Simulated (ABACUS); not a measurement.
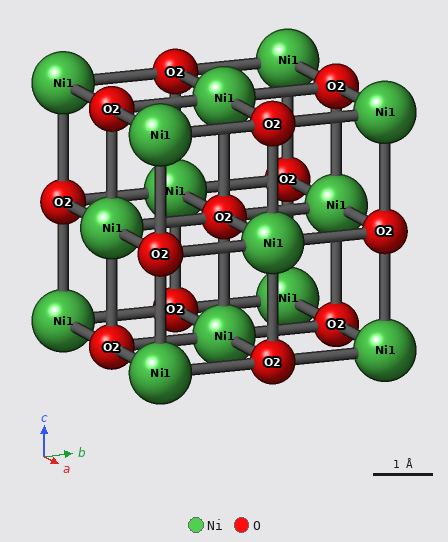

Fig. 1: The input geometry (ball-and-stick view of the cell 4 times as large as that of the calculation, set on its symmetry axes, seen slightly off an axis; atoms are numbered from 1 in the order of the input).

Geometry relaxation of NiO (part 1 of 3)

- system: NiO (Fm-3m, 2 atoms in the cell)
- method: Kohn-Sham DFT of a periodic cell, LDA-PW92, PseudoDojo NC SR 0.4.1 LDA standard, spin-polarised (ABACUS 3.10.1)

The structure derives from an entry of the Crystallography Open Database. The run did not end well.

**Input**
```python
"""Relaxation by an ASE optimiser with ABACUS as a small file-based calculator."""
import re
import subprocess
import spglib
from ase import Atoms
import numpy as np
from ase.calculators.calculator import Calculator, all_changes
from ase.filters import FrechetCellFilter
from ase.io import read
from ase.optimize import BFGS
from ase.stress import full_3x3_to_voigt_6_stress
from ase.units import Bohr, GPa

atoms = read("NiO.cif")
cell, frac, numbers = spglib.standardize_cell((atoms.cell[:], atoms.get_scaled_positions(), atoms.numbers), to_primitive=True, symprec=1e-4)
atoms = Atoms(numbers=numbers, cell=cell, scaled_positions=frac, pbc=True)  # the primitive cell
atoms = atoms[(-atoms.numbers).argsort(kind="stable")]  # ABACUS lists atoms element by element
pseudo = {'Ni': 'Ni.upf', 'O': 'O.upf'}
orbital = {}
magmoms = [1.0, 0.0]
kmesh = [9, 9, 9]
params = {
    'suffix': 'NiO',
    'calculation': 'scf',
    'basis_type': 'pw',
    'pseudo_dir': './',
    'symmetry': 1,
    'dft_functional': 'LDA_X+LDA_C_PW',
    'ecutwfc': 98,
    'pseudo_rcut': 10,
    'nspin': 2,
    'nbands': 17,
    'ks_solver': 'dav',
    'smearing_method': 'fd',
    'smearing_sigma': 0.00367493,
    'scf_thr': 1e-08,
    'scf_nmax': 100,
    'mixing_type': 'broyden',
    'mixing_beta': 0.4,
    'cal_force': 1,
    'cal_stress': 1,
    'kpar': 4,
}


def write_input(atoms):
    symbols = atoms.get_chemical_symbols()
    elements = list(dict.fromkeys(symbols))
    lines = ["ATOMIC_SPECIES"] + [f"{e} {atoms.get_masses()[symbols.index(e)]:.4f} {pseudo[e]}" for e in elements]
    if orbital:
        lines += ["", "NUMERICAL_ORBITAL"] + [orbital[e] for e in elements]
    lines += ["", "LATTICE_CONSTANT", f"{1 / Bohr:.10f}", "", "LATTICE_VECTORS"]
    lines += [" ".join(f"{x:.10f}" for x in v) for v in atoms.cell]
    lines += ["", "ATOMIC_POSITIONS", "Direct"]
    for e in elements:
        lines += ["", e, "0.0", str(symbols.count(e))]
        for i, p in enumerate(atoms.get_scaled_positions(wrap=False)):
            if symbols[i] == e:
                mag = "" if magmoms is None else " mag " + " ".join(str(x) for x in (magmoms[i] if isinstance(magmoms[i], list) else [magmoms[i]]))
                lines.append(" ".join(f"{x:.10f}" for x in p) + " 1 1 1" + mag)
    open("STRU", "w").write("\n".join(lines) + "\n")
    open("KPT", "w").write("K_POINTS\n0\nGamma\n%d %d %d 0 0 0\n" % tuple(kmesh))
    open("INPUT", "w").write("INPUT_PARAMETERS\n" + "".join(f"{k:<20s}{v}\n" for k, v in params.items()))


class Abacus(Calculator):
    implemented_properties = ["energy", "free_energy", "forces", "stress"]

    def calculate(self, atoms=None, properties=("energy",), system_changes=all_changes):
        super().calculate(atoms, properties, system_changes)
        write_input(self.atoms)
        subprocess.run(['mpirun', '-np', '4', 'abacus'], check=True)
        log = open("OUT.NiO/running_scf.log").read()
        if "charge density convergence is achieved" not in log:
            raise RuntimeError("SCF not converged")
        rows = lambda title, n: np.array([l.split()[-3:] for l in log.split(title)[-1].split("\n")[2:2 + n]], float)
        energy = float(re.findall(r"FINAL_ETOT_IS (\S+)", log)[-1])
        stress = -rows("TOTAL-STRESS", 3) / 10 * GPa  # ABACUS prints kbar, compression positive
        self.results = dict(energy=energy, free_energy=energy, forces=rows("TOTAL-FORCE", len(self.atoms)), stress=full_3x3_to_voigt_6_stress(stress))


atoms.calc = Abacus()
opt = BFGS(FrechetCellFilter(atoms), logfile="opt.log", trajectory="relax.traj")
print("optimiser converged:", opt.run(fmax=0.01, steps=60))
```

**File NiO.cif**
```
data_NiO
_cell_length_a 4.17180328
_cell_length_b 4.17180328
_cell_length_c 4.17180328
_cell_angle_alpha 90.00000000
_cell_angle_beta 90.00000000
_cell_angle_gamma 90.00000000
_space_group_name_H-M_alt 'Fm-3m'
_space_group_name_Hall '-F 4 2 3'
_space_group_IT_number 225
loop_
_space_group_symop_operation_xyz
'x,y,z'
'-x,-y,-z'
'-y,x,z'
'y,-x,-z'
'-x,-y,z'
'x,y,-z'
'y,-x,z'
'-y,x,-z'
'x,-y,-z'
'-x,y,z'
'-y,-x,-z'
'y,x,z'
'-x,y,-z'
'x,-y,z'
'y,x,-z'
'-y,-x,z'
'z,x,y'
'-z,-x,-y'
'z,-y,x'
'-z,y,-x'
'z,-x,-y'
'-z,x,y'
'z,y,-x'
'-z,-y,x'
'-z,x,-y'
'z,-x,y'
'-z,-y,-x'
'z,y,x'
'-z,-x,y'
'z,x,-y'
'-z,y,x'
'z,-y,-x'
'y,z,x'
'-y,-z,-x'
'x,z,-y'
'-x,-z,y'
'-y,z,-x'
'y,-z,x'
'-x,z,y'
'x,-z,-y'
'-y,-z,x'
'y,z,-x'
'-x,-z,-y'
'x,z,y'
'y,-z,-x'
'-y,z,x'
'x,-z,y'
'-x,z,-y'
'x,y+1/2,z+1/2'
'-x,-y+1/2,-z+1/2'
'-y,x+1/2,z+1/2'
'y,-x+1/2,-z+1/2'
'-x,-y+1/2,z+1/2'
'x,y+1/2,-z+1/2'
'y,-x+1/2,z+1/2'
'-y,x+1/2,-z+1/2'
'x,-y+1/2,-z+1/2'
'-x,y+1/2,z+1/2'
'-y,-x+1/2,-z+1/2'
'y,x+1/2,z+1/2'
'-x,y+1/2,-z+1/2'
'x,-y+1/2,z+1/2'
'y,x+1/2,-z+1/2'
'-y,-x+1/2,z+1/2'
'z,x+1/2,y+1/2'
'-z,-x+1/2,-y+1/2'
'z,-y+1/2,x+1/2'
'-z,y+1/2,-x+1/2'
'z,-x+1/2,-y+1/2'
'-z,x+1/2,y+1/2'
'z,y+1/2,-x+1/2'
'-z,-y+1/2,x+1/2'
'-z,x+1/2,-y+1/2'
'z,-x+1/2,y+1/2'
'-z,-y+1/2,-x+1/2'
'z,y+1/2,x+1/2'
'-z,-x+1/2,y+1/2'
'z,x+1/2,-y+1/2'
'-z,y+1/2,x+1/2'
'z,-y+1/2,-x+1/2'
'y,z+1/2,x+1/2'
'-y,-z+1/2,-x+1/2'
'x,z+1/2,-y+1/2'
'-x,-z+1/2,y+1/2'
'-y,z+1/2,-x+1/2'
'y,-z+1/2,x+1/2'
'-x,z+1/2,y+1/2'
'x,-z+1/2,-y+1/2'
'-y,-z+1/2,x+1/2'
'y,z+1/2,-x+1/2'
'-x,-z+1/2,-y+1/2'
'x,z+1/2,y+1/2'
'y,-z+1/2,-x+1/2'
'-y,z+1/2,x+1/2'
'x,-z+1/2,y+1/2'
'-x,z+1/2,-y+1/2'
'x+1/2,y,z+1/2'
'-x+1/2,-y,-z+1/2'
'-y+1/2,x,z+1/2'
'y+1/2,-x,-z+1/2'
'-x+1/2,-y,z+1/2'
'x+1/2,y,-z+1/2'
'y+1/2,-x,z+1/2'
'-y+1/2,x,-z+1/2'
'x+1/2,-y,-z+1/2'
'-x+1/2,y,z+1/2'
'-y+1/2,-x,-z+1/2'
'y+1/2,x,z+1/2'
'-x+1/2,y,-z+1/2'
'x+1/2,-y,z+1/2'
'y+1/2,x,-z+1/2'
'-y+1/2,-x,z+1/2'
'z+1/2,x,y+1/2'
'-z+1/2,-x,-y+1/2'
'z+1/2,-y,x+1/2'
'-z+1/2,y,-x+1/2'
'z+1/2,-x,-y+1/2'
'-z+1/2,x,y+1/2'
'z+1/2,y,-x+1/2'
'-z+1/2,-y,x+1/2'
'-z+1/2,x,-y+1/2'
'z+1/2,-x,y+1/2'
'-z+1/2,-y,-x+1/2'
'z+1/2,y,x+1/2'
'-z+1/2,-x,y+1/2'
'z+1/2,x,-y+1/2'
'-z+1/2,y,x+1/2'
'z+1/2,-y,-x+1/2'
'y+1/2,z,x+1/2'
'-y+1/2,-z,-x+1/2'
'x+1/2,z,-y+1/2'
'-x+1/2,-z,y+1/2'
'-y+1/2,z,-x+1/2'
'y+1/2,-z,x+1/2'
'-x+1/2,z,y+1/2'
'x+1/2,-z,-y+1/2'
'-y+1/2,-z,x+1/2'
'y+1/2,z,-x+1/2'
'-x+1/2,-z,-y+1/2'
'x+1/2,z,y+1/2'
'y+1/2,-z,-x+1/2'
'-y+1/2,z,x+1/2'
'x+1/2,-z,y+1/2'
'-x+1/2,z,-y+1/2'
'x+1/2,y+1/2,z'
'-x+1/2,-y+1/2,-z'
'-y+1/2,x+1/2,z'
'y+1/2,-x+1/2,-z'
'-x+1/2,-y+1/2,z'
'x+1/2,y+1/2,-z'
'y+1/2,-x+1/2,z'
'-y+1/2,x+1/2,-z'
'x+1/2,-y+1/2,-z'
'-x+1/2,y+1/2,z'
'-y+1/2,-x+1/2,-z'
'y+1/2,x+1/2,z'
'-x+1/2,y+1/2,-z'
'x+1/2,-y+1/2,z'
'y+1/2,x+1/2,-z'
'-y+1/2,-x+1/2,z'
'z+1/2,x+1/2,y'
'-z+1/2,-x+1/2,-y'
'z+1/2,-y+1/2,x'
'-z+1/2,y+1/2,-x'
'z+1/2,-x+1/2,-y'
'-z+1/2,x+1/2,y'
'z+1/2,y+1/2,-x'
'-z+1/2,-y+1/2,x'
'-z+1/2,x+1/2,-y'
'z+1/2,-x+1/2,y'
'-z+1/2,-y+1/2,-x'
'z+1/2,y+1/2,x'
'-z+1/2,-x+1/2,y'
'z+1/2,x+1/2,-y'
'-z+1/2,y+1/2,x'
'z+1/2,-y+1/2,-x'
'y+1/2,z+1/2,x'
'-y+1/2,-z+1/2,-x'
'x+1/2,z+1/2,-y'
'-x+1/2,-z+1/2,y'
'-y+1/2,z+1/2,-x'
'y+1/2,-z+1/2,x'
'-x+1/2,z+1/2,y'
'x+1/2,-z+1/2,-y'
'-y+1/2,-z+1/2,x'
'y+1/2,z+1/2,-x'
'-x+1/2,-z+1/2,-y'
'x+1/2,z+1/2,y'
'y+1/2,-z+1/2,-x'
'-y+1/2,z+1/2,x'
'x+1/2,-z+1/2,y'
'-x+1/2,z+1/2,-y'
loop_
_atom_site_label
_atom_site_type_symbol
_atom_site_symmetry_multiplicity
_atom_site_Wyckoff_symbol
_atom_site_fract_x
_atom_site_fract_y
_atom_site_fract_z
_atom_site_occupancy
Ni1 Ni 4 a 0.0000000000 0.0000000000 0.0000000000 1
O1 O 4 b 0.5000000000 0.0000000000 0.0000000000 1
```

**File INPUT**
```
INPUT_PARAMETERS
suffix              NiO
calculation         scf
basis_type          pw
pseudo_dir          ./
symmetry            1
dft_functional      LDA_X+LDA_C_PW
ecutwfc             98
pseudo_rcut         10
nspin               2
nbands              17
ks_solver           dav
smearing_method     fd
smearing_sigma      0.00367493
scf_thr             1e-08
scf_nmax            100
mixing_type         broyden
mixing_beta         0.4
cal_force           1
cal_stress          1
kpar                4
```

**File STRU**
```
ATOMIC_SPECIES
Ni 58.6934 Ni.upf
O 15.9990 O.upf

LATTICE_CONSTANT
1.8897261258

LATTICE_VECTORS
-0.0000000000 2.0192939477 2.0192939477
2.0192939477 0.0000000000 2.0192939477
2.0192939477 2.0192939477 0.0000000000

ATOMIC_POSITIONS
Direct

Ni
0.0
1
0.0000000000 0.0000000000 -0.0000000000 1 1 1 mag 1.0

O
0.0
1
0.5000000000 0.5000000000 0.5000000000 1 1 1 mag 0.0
```

**File KPT**
```
K_POINTS
0
Gamma
9 9 9 0 0 0
```

Launched with:
```bash
OMP_NUM_THREADS=1 python run_abacus.py > log
```

**Output**
```
ABACUS v3.10.1

               Atomic-orbital Based Ab-initio Computation at UStc

 ------------------------------------------------------------------------------------

 READING GENERAL INFORMATION
                           global_out_dir = OUT.NiO/
                           global_in_card = INPUT
                               pseudo_dir = ./
                              orbital_dir =
                                    DSIZE = 4
                                    GSIZE = 1

 READING UNITCELL INFORMATION
                                    ntype = 2
                  lattice constant (Bohr) = 1.88973
              lattice constant (Angstrom) = 1

 READING ATOM TYPE 1
                               atom label = Ni
                      L=0, number of zeta = 1
                      L=1, number of zeta = 1
                      L=2, number of zeta = 1
             number of atom for this type = 1
               magnetization of element 1 = 1

 READING ATOM TYPE 2
                               atom label = O
                      L=0, number of zeta = 1
                      L=1, number of zeta = 1
                      L=2, number of zeta = 1
             number of atom for this type = 1
               magnetization of element 2 = 0

                        TOTAL ATOM NUMBER = 2
DIRECT COORDINATES
    atom                   x                   y                   z     mag                  vx                  vy                  vz
taud_Ni1            0.0000000000        0.0000000000        0.0000000000  1.0000        0.0000000000        0.0000000000        0.0000000000
taud_O1            0.5000000000        0.5000000000        0.5000000000  0.0000        0.0000000000        0.0000000000        0.0000000000

                          Volume (Bohr^3) = 111.128
                             Volume (A^3) = 16.4675

 Lattice vectors: (Cartesian coordinate: in unit of a_0)
                   -0            +2.01929            +2.01929
             +2.01929                  +0            +2.01929
             +2.01929            +2.01929                  +0
 Reciprocal vectors: (Cartesian coordinate: in unit of 2 pi/a_0)
            -0.247611           +0.247611           +0.247611
            +0.247611           -0.247611           +0.247611
            +0.247611           +0.247611           -0.247611
 The esolver type has been set to : ksdft_pw

                PAO radial cut off (Bohr) = 10

 Read in pseudopotential file is Ni.upf
                     pseudopotential type = NC
          exchange-correlation functional = SLA PW NOGXNOGC
                 nonlocal core correction = 1
                        valence electrons = 18
                                     lmax = 2
                           number of zeta = 4
                     number of projectors = 6
                           L of projector = 0
                           L of projector = 0
                           L of projector = 1
                           L of projector = 1
                           L of projector = 2
                           L of projector = 2
 XC functional updated to : LDA_X+LDA_C_PW
          exchange-correlation functional = LDA_X+LDA_C_PW
                PAO radial cut off (Bohr) = 10

 Read in pseudopotential file is O.upf
                     pseudopotential type = NC
          exchange-correlation functional = SLA PW NOGXNOGC
                 nonlocal core correction = 1
                        valence electrons = 6
                                     lmax = 2
                           number of zeta = 2
                     number of projectors = 5
                           L of projector = 0
                           L of projector = 0
                           L of projector = 1
                           L of projector = 1
                           L of projector = 2
 XC functional updated to : LDA_X+LDA_C_PW
          exchange-correlation functional = LDA_X+LDA_C_PW
     initial pseudo atomic orbital number = 14
 The readin total magnetization is 1

 SETUP THE ELECTRONS NUMBER
            electron number of element Ni = 18
      total electron number of element Ni = 18
             electron number of element O = 6
       total electron number of element O = 6
            AUTOSET number of electrons:  = 24
                           occupied bands = 12
                                   NBANDS = 17
                                   NLOCAL = 18

%%%%%%%%%%%%%%%%%%%%%%%%%%%%%%%%%%%%%%%%%%%%%%%%%%%%%%%%%%%%%%%%%%%%%%%%%%%%%%%%%%%%%%%%%%%%%%%%%%%%%%%%%%
 Warning: the number of valence electrons in pseudopotential > 10 for Ni: [Ar] 3d8 4s2
 Pseudopotentials with additional electrons can yield (more) accurate outcomes, but may be less efficient.
 If you're confident that your chosen pseudopotential is appropriate, you can safely ignore this warning.
%%%%%%%%%%%%%%%%%%%%%%%%%%%%%%%%%%%%%%%%%%%%%%%%%%%%%%%%%%%%%%%%%%%%%%%%%%%%%%%%%%%%%%%%%%%%%%%%%%%%%%%%%%

 SETUP THE PLANE WAVE BASIS
 energy cutoff for charge/potential (unit:Ry) = 392
            fft grid for charge/potential = [ 36, 36, 36 ]
                        fft grid division = [ 1, 1, 1 ]
        big fft grid for charge/potential = [ 36, 36, 36 ]
                                     nbxx = 46656
                                     nrxx = 46656

 SETUP PLANE WAVES FOR CHARGE/POTENTIAL
                    number of plane waves = 14361
                         number of sticks = 769

 PARALLEL PW FOR CHARGE/POTENTIAL
     PROC   COLUMNS(POT)             PW
        1            769          14361
 --------------- sum -------------------
        1            769          14361
                            number of |g| = 194
                                  max |g| = 35.3153
                                  min |g| = 0

----------- Double Check Mixing Parameters Begin ------------
mixing_type: broyden
mixing_beta: 0.4
mixing_gg0: 1
mixing_gg0_min: 0.1
mixing_beta_mag: 1.6
mixing_gg0_mag: 0
mixing_ndim: 8
----------- Double Check Mixing Parameters End ------------
```
